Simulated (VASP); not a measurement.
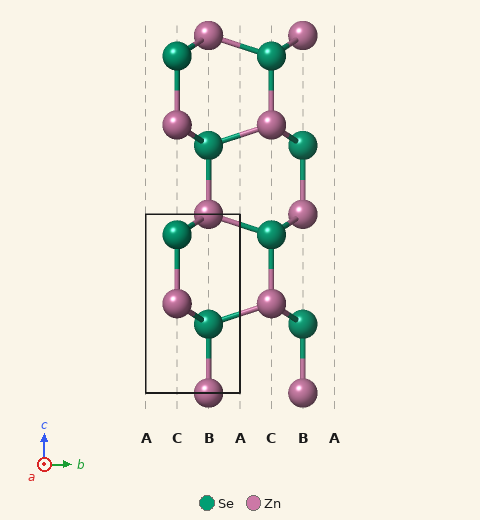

Projection along an edge of the hexagonal mesh, stacking direction c upwards. The dashed lines mark the three columns A (0, 0), B (1/3, 2/3) and C (2/3, 1/3). The sequence starts with the first layer at or above the cell's origin.

ZnSe. Coordinates: an entry of the Crystallography Open Database, as set up for an electronic-structure calculation.

### Read off the stacking sequence over one period.

Zn(B) – Se(B) – Zn(C) – Se(C) (four layers in 6.53 Å).

### How are the Se layers alone stacked?

Se layers alone: BC, the hexagonal close-packed type.

### Which positions between or in the Se layers do the other atoms fill?

Zn: two tetrahedral sites in each hexagonal cell.

### What short polytype symbol fits?

Polytype symbol 2H, the symbol of a tetrahedral polytype (number of double layers in the repeat and lattice).

Heights of the layers:

```
layer  atoms (column)  height (Å)  to next (Å)
    1           Zn(B)        0.00         2.51
    2           Se(B)        2.51         0.75
    3           Zn(C)        3.27         2.51
    4           Se(C)        5.78         0.75
```

Timing: the PBE single point behind this (4 atoms in its input) needed 62 s of wall time on one MPI rank of Intel Xeon Platinum 8488C (Sapphire Rapids). The command was `mpirun -np 1 vasp_std > vasp.out`. The host was shared with other jobs, which can slow a run.
